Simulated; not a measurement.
Read the following structure.

```cif
data_structure
_symmetry_space_group_name_H-M 'C 2 2 21'
_symmetry_Int_Tables_number 20
_cell_length_a 4.7791
_cell_length_b 8.6714
_cell_length_c 8.0144
_cell_angle_alpha 90.000
_cell_angle_beta 90.000
_cell_angle_gamma 90.000
_cell_volume 332.13
loop_
_atom_site_label
_atom_site_type_symbol
_atom_site_symmetry_multiplicity
_atom_site_Wyckoff_symbol
_atom_site_fract_x
_atom_site_fract_y
_atom_site_fract_z
_atom_site_occupancy
Si1 Si 8 c 0.11020 0.33735 0.56310 1
O1 O 8 c 0.85844 0.28741 0.44119 1
O2 O 4 a 0.73208 0.00000 0.50000 1
O3 O 4 b 0.50000 0.14836 0.25000 1
```

Interpret the file: composition, symmetry and coordination.

Answer. Composition: SiO2. It belongs to space group C222_1 (No. 20) and has a base-centred orthorhombic lattice. Counting shared atoms by their share gives 8 Si, 16 O, or 24 atoms. Si is linked to four O in a tetrahedral arrangement at 1.59 to 1.61 Å. The O atoms are each bonded to two Si at 1.59 to 1.61 Å. The bonds build a three-dimensional framework.

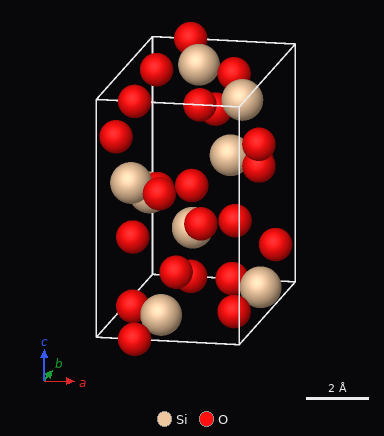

Spheres-only model, viewed slightly off an axis. One conventional unit cell is outlined, and atoms on its boundary appear in each equivalent place. Colours: silicon light orange, oxygen red.

Its origin is a structure listed in the Materials Project. The cell was then strained or its atoms displaced on purpose. It was set up as input for a calculation with the program.

Cost: the PBE fixed-volume relaxation behind this (12 atoms in its input) was stopped at its time limit after 86 s of wall time on 2 threads of Intel Xeon at 2.6 GHz (Ice Lake), with a peak memory of 0.64 GiB. Command: `dft run input.yaml --threads 2 --pin off --max-ram 5120MiB --backend cpu --events-out ev --progress --plain --runs-dir out`. The host was shared, and the program was a development build.
